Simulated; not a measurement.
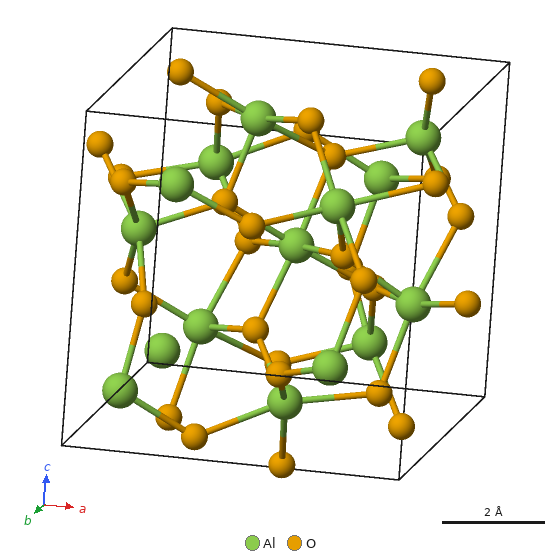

A ball-and-stick rendering, viewed from a general direction. Atoms at the boundary of the supercell (the box) are drawn once for each face, edge or corner they touch. The host is Al2O3, in a cell of 40 sites, and the cell carries a charge of -3.

What kind of defect was put in?

Answer. An aluminium vacancy. Around the empty site lie six O at about 2.0 to 2.1 Å.

Method used: DFT PBEsol, scalar-relativistic, plane waves, PAW. It ran with a basis cut at 420 eV, k-grid 2×2×2, Gaussian smearing of 0.01 eV, collinear spins.

Is there a net spin in the supercell?

Answer. No net moment in this solution.

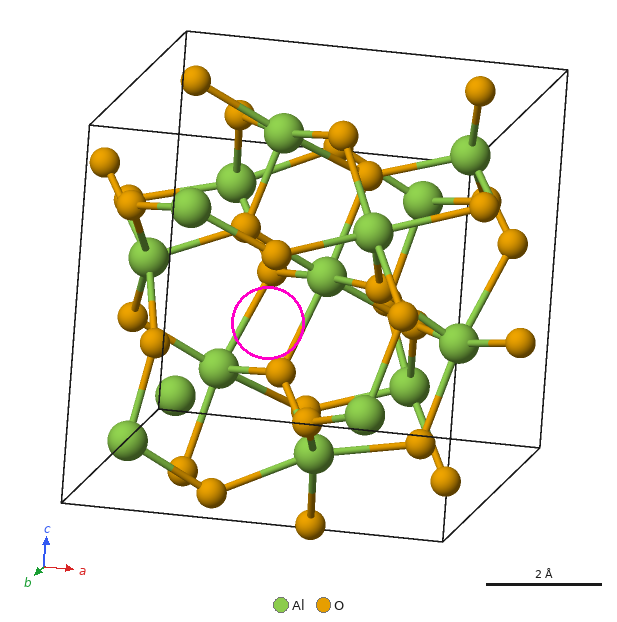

The same cell with a ring at the defect's site.

The atoms were relaxed in the host's cell with the program, DFT PBEsol, scalar-relativistic, plane waves, PAW.

The PBEsol relaxation behind this (39 atoms in its input) took 26 s on 4 threads of Arm Neoverse V2, with a peak memory of 0.83 GiB. The machine was shared, and the program was a development build.
